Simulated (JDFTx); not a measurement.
**Geometry relaxation, with input and output: WSi2 (part 2 of 2)**

The same run, continued: WSi2 (I4/mmm, 3 atoms in the cell); Kohn-Sham DFT of a periodic cell, PBEsol, PseudoDojo-SR-PBEsol-0.4.1-standard, no spin polarisation (JDFTx 1.7.0 (patched build)); cutoff 1006.82 eV, 8×8×8 k-mesh, fermi-dirac of 0.05 eV. The structure derives from an entry of the Crystallography Open Database.

Geometry of the input (Å; fractional positions):
```
-1.6069  1.6069  3.9150
1.6069  -1.6069  3.9150
1.6069  1.6069  -3.9150
W  0.0000  0.0000  0.0000
Si 0.6653  0.6653  -0.0000
Si 0.3347  0.3347  0.0000
```

## Log, continued
```
-------------------------------------
        F =      -77.0709960936066949

LatticeMinimize: Iter:   1  F: -77.070996093606695  |grad|_K:  4.134e-03  alpha:  1.000e+00  linmin: -7.556e-01

#--- Lowdin population analysis ---
# oxidation-state W +0.031
# oxidation-state Si +0.095 +0.095

-------- Electronic minimization -----------
Will mix electronic density at each iteration.
	FillingsUpdate:  mu: +0.607693870  nElectrons: 22.000000
	FillingsUpdate:  mu: +0.612262792  nElectrons: 22.000000
SCF: Cycle:  0   F: -77.071048944313560   dF: -3.894e-05   |Residual|: 7.617e-04   |deigs|: 4.846e-05
	FillingsUpdate:  mu: +0.612164769  nElectrons: 22.000000
SCF: Cycle:  1   F: -77.071050317122925   dF: -1.373e-06   |Residual|: 2.670e-04   |deigs|: 1.746e-04
	FillingsUpdate:  mu: +0.612170168  nElectrons: 22.000000
SCF: Cycle:  2   F: -77.071050409828317   dF: -9.271e-08   |Residual|: 1.186e-04   |deigs|: 1.780e-05
	FillingsUpdate:  mu: +0.612172353  nElectrons: 22.000000
SCF: Cycle:  3   F: -77.071050430318138   dF: -2.049e-08   |Residual|: 1.929e-05   |deigs|: 1.252e-05
	FillingsUpdate:  mu: +0.612171904  nElectrons: 22.000000
SCF: Cycle:  4   F: -77.071050435468237   dF: -5.150e-09   |Residual|: 6.143e-06   |deigs|: 1.067e-05
	FillingsUpdate:  mu: +0.612172486  nElectrons: 22.000000
SCF: Cycle:  5   F: -77.071050437420467   dF: -1.952e-09   |Residual|: 2.228e-06   |deigs|: 1.087e-05
	FillingsUpdate:  mu: +0.612172743  nElectrons: 22.000000
SCF: Cycle:  6   F: -77.071050437996135   dF: -5.757e-10   |Residual|: 9.224e-07   |deigs|: 1.066e-05
	FillingsUpdate:  mu: +0.612172805  nElectrons: 22.000000
SCF: Cycle:  7   F: -77.071050438264990   dF: -2.689e-10   |Residual|: 5.057e-07   |deigs|: 1.634e-05
SCF: Converged (|Delta E|<1.000000e-09 for 2 iters).

Setting wave functions to eigenvectors of Hamiltonian
# Lattice vectors:
R =
[     -3.02867      3.02867      3.02867  ]
[      3.02867     -3.02867      3.02867  ]
[      7.37988      7.37988     -7.37988  ]
unit cell volume = 270.778

# Strain tensor in Cartesian coordinates:
[   -0.0026114            0            0  ]
[            0   -0.0026114            0  ]
[            0            0  -0.00247341  ]

# Stress tensor in Cartesian coordinates [Eh/a0^3]:
[  8.30997e-06            0            0  ]
[            0  8.30997e-06            0  ]
[            0            0  3.42603e-07  ]

# Ionic positions in lattice coordinates:
ion W  -0.000000000000000  -0.000000000000000  -0.000000000000000 1
ion Si   0.665155524373326   0.665155524373326  -0.000000000000000 1
ion Si   0.334844475626674   0.334844475626674   0.000000000000000 1

# Forces in Cartesian coordinates:
force W  -0.000000000000000  -0.000000000000000  -0.000000000000000 1
force Si   0.000000000000000   0.000000000000000   0.000371516487264 1
force Si  -0.000000000000000   0.000000000000000  -0.000371516487264 1

# Energy components:
   Eewald =      -62.7961141823756179
       EH =       13.7494775202521726
     Eloc =      -53.1357026386365874
      Enl =       13.7802973216607008
      Exc =      -19.7577714198191288
 Exc_core =        7.2727406049464189
       KE =       23.8161078237581272
-------------------------------------
     Etot =      -77.0709649702139075
       TS =        0.0000854680510896
-------------------------------------
        F =      -77.0710504382649901

LatticeMinimize: Iter:   2  F: -77.071050438264990  |grad|_K:  7.190e-04  alpha:  1.000e+00  linmin: -6.188e-01

#--- Lowdin population analysis ---
# oxidation-state W +0.024
# oxidation-state Si +0.098 +0.098

-------- Electronic minimization -----------
Will mix electronic density at each iteration.
	FillingsUpdate:  mu: +0.612172805  nElectrons: 22.000000
	FillingsUpdate:  mu: +0.613081072  nElectrons: 22.000000
SCF: Cycle:  0   F: -77.071049159695406   dF: -6.652e-07   |Residual|: 7.776e-04   |deigs|: 1.394e-05
	FillingsUpdate:  mu: +0.612968157  nElectrons: 22.000000
SCF: Cycle:  1   F: -77.071051876262885   dF: -2.717e-06   |Residual|: 2.314e-04   |deigs|: 1.735e-04
	FillingsUpdate:  mu: +0.612974880  nElectrons: 22.000000
SCF: Cycle:  2   F: -77.071052001695520   dF: -1.254e-07   |Residual|: 9.859e-05   |deigs|: 2.504e-05
	FillingsUpdate:  mu: +0.612978446  nElectrons: 22.000000
SCF: Cycle:  3   F: -77.071052033206399   dF: -3.151e-08   |Residual|: 1.844e-05   |deigs|: 1.849e-05
	FillingsUpdate:  mu: +0.612976806  nElectrons: 22.000000
SCF: Cycle:  4   F: -77.071052036122822   dF: -2.916e-09   |Residual|: 1.021e-05   |deigs|: 1.346e-05
	FillingsUpdate:  mu: +0.612977518  nElectrons: 22.000000
SCF: Cycle:  5   F: -77.071052036939022   dF: -8.162e-10   |Residual|: 2.188e-06   |deigs|: 1.402e-05
	FillingsUpdate:  mu: +0.612977724  nElectrons: 22.000000
SCF: Cycle:  6   F: -77.071052037210279   dF: -2.713e-10   |Residual|: 1.861e-06   |deigs|: 1.993e-05
SCF: Converged (|Delta E|<1.000000e-09 for 2 iters).

Setting wave functions to eigenvectors of Hamiltonian
# Lattice vectors:
R =
[     -3.02726      3.02726      3.02726  ]
[      3.02726     -3.02726      3.02726  ]
[      7.37878      7.37878     -7.37878  ]
unit cell volume = 270.486

# Strain tensor in Cartesian coordinates:
[  -0.00307515            0            0  ]
[            0  -0.00307515            0  ]
[            0            0  -0.00262269  ]

# Stress tensor in Cartesian coordinates [Eh/a0^3]:
[ -5.59162e-07            0            0  ]
[            0 -5.59162e-07            0  ]
[            0            0 -4.70564e-06  ]

# Ionic positions in lattice coordinates:
ion W  -0.000000000000000  -0.000000000000000  -0.000000000000000 1
ion Si   0.665297972393593   0.665297972393593   0.000000000000000 1
ion Si   0.334702027606407   0.334702027606407  -0.000000000000000 1

# Forces in Cartesian coordinates:
force W  -0.000000000000000  -0.000000000000000  -0.000000000000000 1
force Si  -0.000000000000000  -0.000000000000000  -0.000032817428117 1
force Si   0.000000000000000   0.000000000000000   0.000032817428117 1

# Energy components:
   Eewald =      -62.8210028274514443
       EH =       13.7405886053938140
     Eloc =      -53.1047416484322312
      Enl =       13.7808182399297827
      Exc =      -19.7593138588791000
 Exc_core =        7.2727406324159167
       KE =       23.8199459425155062
-------------------------------------
     Etot =      -77.0709649145077549
       TS =        0.0000871227025253
-------------------------------------
        F =      -77.0710520372102792

LatticeMinimize: Iter:   3  F: -77.071052037210279  |grad|_K:  2.043e-04  alpha:  1.000e+00  linmin:  1.191e-01

#--- Lowdin population analysis ---
# oxidation-state W +0.023
# oxidation-state Si +0.099 +0.099

-------- Electronic minimization -----------
Will mix electronic density at each iteration.
	FillingsUpdate:  mu: +0.612977724  nElectrons: 22.000000
	FillingsUpdate:  mu: +0.612816918  nElectrons: 22.000000
SCF: Cycle:  0   F: -77.071052161413874   dF: -8.666e-08   |Residual|: 6.799e-05   |deigs|: 1.625e-05
	FillingsUpdate:  mu: +0.612826409  nElectrons: 22.000000
SCF: Cycle:  1   F: -77.071052189141639   dF: -2.773e-08   |Residual|: 2.673e-05   |deigs|: 2.219e-05
	FillingsUpdate:  mu: +0.612827163  nElectrons: 22.000000
SCF: Cycle:  2   F: -77.071052191378072   dF: -2.236e-09   |Residual|: 1.120e-05   |deigs|: 1.549e-05
	FillingsUpdate:  mu: +0.612826611  nElectrons: 22.000000
SCF: Cycle:  3   F: -77.071052191777810   dF: -3.997e-10   |Residual|: 2.188e-06   |deigs|: 1.597e-05
	FillingsUpdate:  mu: +0.612826813  nElectrons: 22.000000
SCF: Cycle:  4   F: -77.071052191865334   dF: -8.752e-11   |Residual|: 1.115e-06   |deigs|: 1.769e-05
SCF: Converged (|Delta E|<1.000000e-09 for 2 iters).

Setting wave functions to eigenvectors of Hamiltonian
# Lattice vectors:
R =
[     -3.02732      3.02732      3.02732  ]
[      3.02732     -3.02732      3.02732  ]
[       7.3802       7.3802      -7.3802  ]
unit cell volume = 270.549

# Strain tensor in Cartesian coordinates:
[  -0.00305517            0            0  ]
[            0  -0.00305517            0  ]
[            0            0  -0.00243032  ]

# Stress tensor in Cartesian coordinates [Eh/a0^3]:
[  4.12183e-07            0            0  ]
[            0  4.12183e-07            0  ]
[            0            0  -9.4262e-07  ]

# Ionic positions in lattice coordinates:
ion W  -0.000000000000000  -0.000000000000000  -0.000000000000000 1
ion Si   0.665288671553329   0.665288671553329   0.000000000000000 1
ion Si   0.334711328446671   0.334711328446671  -0.000000000000000 1

# Forces in Cartesian coordinates:
force W  -0.000000000000000  -0.000000000000000  -0.000000000000000 1
force Si   0.000000000000000   0.000000000000000  -0.000016142621245 1
force Si   0.000000000000000   0.000000000000000   0.000016142621245 1

# Energy components:
   Eewald =      -62.8154430432184725
       EH =       13.7428233123255907
     Eloc =      -53.1118257264283073
      Enl =       13.7806749452232040
      Exc =      -19.7589430987526278
 Exc_core =        7.2727406248986881
       KE =       23.8190081040888053
-------------------------------------
     Etot =      -77.0709648818631194
       TS =        0.0000873100022099
-------------------------------------
        F =      -77.0710521918653342

LatticeMinimize: Iter:   4  F: -77.071052191865334  |grad|_K:  5.156e-05  alpha:  1.000e+00  linmin: -5.941e-01

#--- Lowdin population analysis ---
# oxidation-state W +0.024
# oxidation-state Si +0.099 +0.099

-------- Electronic minimization -----------
Will mix electronic density at each iteration.
	FillingsUpdate:  mu: +0.612826813  nElectrons: 22.000000
	FillingsUpdate:  mu: +0.612826659  nElectrons: 22.000000
SCF: Cycle:  0   F: -77.071052197041709   dF: -3.741e-09   |Residual|: 1.994e-05   |deigs|: 1.612e-05
	FillingsUpdate:  mu: +0.612829231  nElectrons: 22.000000
SCF: Cycle:  1   F: -77.071052203177544   dF: -6.136e-09   |Residual|: 1.304e-05   |deigs|: 2.861e-05
	FillingsUpdate:  mu: +0.612829336  nElectrons: 22.000000
SCF: Cycle:  2   F: -77.071052203604168   dF: -4.266e-10   |Residual|: 5.445e-06   |deigs|: 1.507e-05
	FillingsUpdate:  mu: +0.612829238  nElectrons: 22.000000
SCF: Cycle:  3   F: -77.071052203692943   dF: -8.878e-11   |Residual|: 8.834e-07   |deigs|: 1.564e-05
SCF: Converged (|Delta E|<1.000000e-09 for 2 iters).

Setting wave functions to eigenvectors of Hamiltonian
# Lattice vectors:
R =
[     -3.02726      3.02726      3.02726  ]
[      3.02726     -3.02726      3.02726  ]
[      7.38053      7.38053     -7.38053  ]
unit cell volume = 270.55

# Strain tensor in Cartesian coordinates:
[  -0.00307589            0            0  ]
[            0  -0.00307589            0  ]
[            0            0  -0.00238615  ]

# Stress tensor in Cartesian coordinates [Eh/a0^3]:
[  1.73831e-07            0            0  ]
[            0  1.73831e-07            0  ]
[            0            0 -2.42596e-07  ]

# Ionic positions in lattice coordinates:
ion W  -0.000000000000000  -0.000000000000000  -0.000000000000000 1
ion Si   0.665283820151350   0.665283820151350   0.000000000000000 1
ion Si   0.334716179848650   0.334716179848650  -0.000000000000000 1

# Forces in Cartesian coordinates:
force W  -0.000000000000000   0.000000000000000  -0.000000000000000 1
force Si  -0.000000000000000  -0.000000000000000  -0.000002463880921 1
force Si  -0.000000000000000   0.000000000000000   0.000002463880921 1

# Energy components:
   Eewald =      -62.8150992404718664
       EH =       13.7431591350678648
     Eloc =      -53.1124976738989645
      Enl =       13.7806716565560379
      Exc =      -19.7589379640124356
 Exc_core =        7.2727406247446122
       KE =       23.8189985929259755
-------------------------------------
     Etot =      -77.0709648690887690
       TS =        0.0000873346041714
-------------------------------------
        F =      -77.0710522036929433

LatticeMinimize: Iter:   5  F: -77.071052203692943  |grad|_K:  1.482e-05  alpha:  1.000e+00  linmin: -4.875e-01
LatticeMinimize: Converged (|Delta F|<1.000000e-06 for 2 iters).

#--- Lowdin population analysis ---
# oxidation-state W +0.024
# oxidation-state Si +0.099 +0.099

Dumping 'run.eigStats' ...
	eMin: -2.096112 at state 0 ( [ +0.000000 +0.000000 +0.000000 ] spin 0 )
	HOMO: +0.608129 at state 46 ( [ +0.250000 +0.375000 -0.375000 ] spin 0 )
	mu  : +0.612829
	LUMO: +0.613266 at state 55 ( [ +0.375000 +0.500000 +0.500000 ] spin 0 )
	eMax: +0.911506 at state 52 ( [ +0.250000 -0.250000 +0.375000 ] spin 0 )
	HOMO-LUMO gap: +0.005137
	Optical gap  : +0.010112 at state 55 ( [ +0.375000 +0.500000 +0.500000 ] spin 0 )
Done!
```

## Trajectory as extended XYZ (Å, eV, eV/Å), 6 frames, from step=0 to step=5
```
3
Lattice="-1.6069 1.6069 3.9149 1.6069 -1.6069 3.9149 1.6069 1.6069 -3.9149" Properties=species:S:1:pos:R:3:forces:R:3 step=0 energy=-2097.20804
W     0.0000    0.0000    0.0000    0.0000   0.0000   0.0000
Si    0.0000    0.0000    5.2092    0.0000   0.0000  -0.0244
Si    0.0000    0.0000    2.6207    0.0000   0.0000   0.0244
3
Lattice="-1.6062 1.6062 3.9133 1.6062 -1.6062 3.9133 1.6062 1.6062 -3.9133" Properties=species:S:1:pos:R:3:forces:R:3 step=1 energy=-2097.20864
W     0.0000    0.0000    0.0000    0.0000   0.0000   0.0000
Si    0.0000    0.0000    5.2068    0.0000   0.0000  -0.0159
Si    0.0000    0.0000    2.6198    0.0000   0.0000   0.0159
3
Lattice="-1.6027 1.6027 3.9053 1.6027 -1.6027 3.9053 1.6027 1.6027 -3.9053" Properties=species:S:1:pos:R:3:forces:R:3 step=2 energy=-2097.21012
W     0.0000    0.0000    0.0000    0.0000   0.0000   0.0000
Si    0.0000    0.0000    5.1952    0.0000   0.0000   0.0191
Si    0.0000    0.0000    2.6153    0.0000   0.0000  -0.0191
3
Lattice="-1.6020 1.6020 3.9047 1.6020 -1.6020 3.9047 1.6020 1.6020 -3.9047" Properties=species:S:1:pos:R:3:forces:R:3 step=3 energy=-2097.21017
W     0.0000    0.0000    0.0000    0.0000   0.0000   0.0000
Si    0.0000    0.0000    5.1956    0.0000   0.0000  -0.0017
Si    0.0000    0.0000    2.6138    0.0000   0.0000   0.0017
3
Lattice="-1.6020 1.6020 3.9054 1.6020 -1.6020 3.9054 1.6020 1.6020 -3.9054" Properties=species:S:1:pos:R:3:forces:R:3 step=4 energy=-2097.21017
W     0.0000    0.0000    0.0000    0.0000   0.0000   0.0000
Si    0.0000    0.0000    5.1965    0.0000   0.0000  -0.0008
Si    0.0000    0.0000    2.6144    0.0000   0.0000   0.0008
3
Lattice="-1.6020 1.6020 3.9056 1.6020 -1.6020 3.9056 1.6020 1.6020 -3.9056" Properties=species:S:1:pos:R:3:forces:R:3 step=5 energy=-2097.21017
W     0.0000    0.0000    0.0000    0.0000   0.0000   0.0000
Si    0.0000    0.0000    5.1967    0.0000   0.0000  -0.0001
Si    0.0000    0.0000    2.6145    0.0000   0.0000   0.0001
```

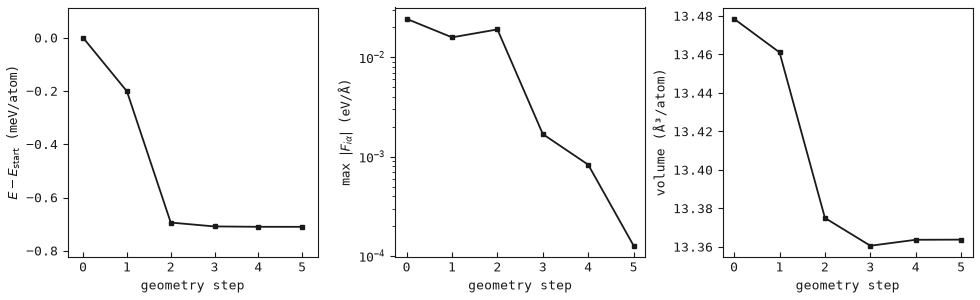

**Figure 1.** Progress of the relaxation, step by step (steps are counted from 0). Over 5 geometry steps the energy falls by 0.7 meV per atom. Largest force component: 0.024 eV/Å at the start, 0.00013 eV/Å at the end. No atom moves by more than 0.005 Å relative to the cell. Cell: a = b 3.214 → 3.204 Å (−0.3 %), c 7.830 → 7.811 Å (−0.2 %). Volume −0.9 %. Among the contacts that change: W1–Si2 2.615 → 2.608 Å. The space group stays I4/mmm (No. 139). (Atoms are counted from 1 in the order of the input.)

## Summary

```tsv
quantity	value
outcome	converged
space group (tolerance 0.01 Å)	I4/mmm (139)
electrons treated	22
free energy	−2097.2102 eV
Fermi energy	16.676 eV
gap on the k-point mesh	none (metallic)
pressure	0.00 GPa
final volume	40.09 Å³
largest force (length of the vector) at the end	under 0.001 eV/Å
final cell	a = 4.515 Å, b = 4.515 Å, c = 4.515 Å, α = 138.44°, β = 138.44°, γ = 60.23°
```

## Notes

Points of doubt noted for this run: coarse mesh. Spin–orbit coupling is left out, which matters for W.

Hardware used: one thread of Intel Xeon 6975P-C (Granite Rapids). The host was shared with other jobs.
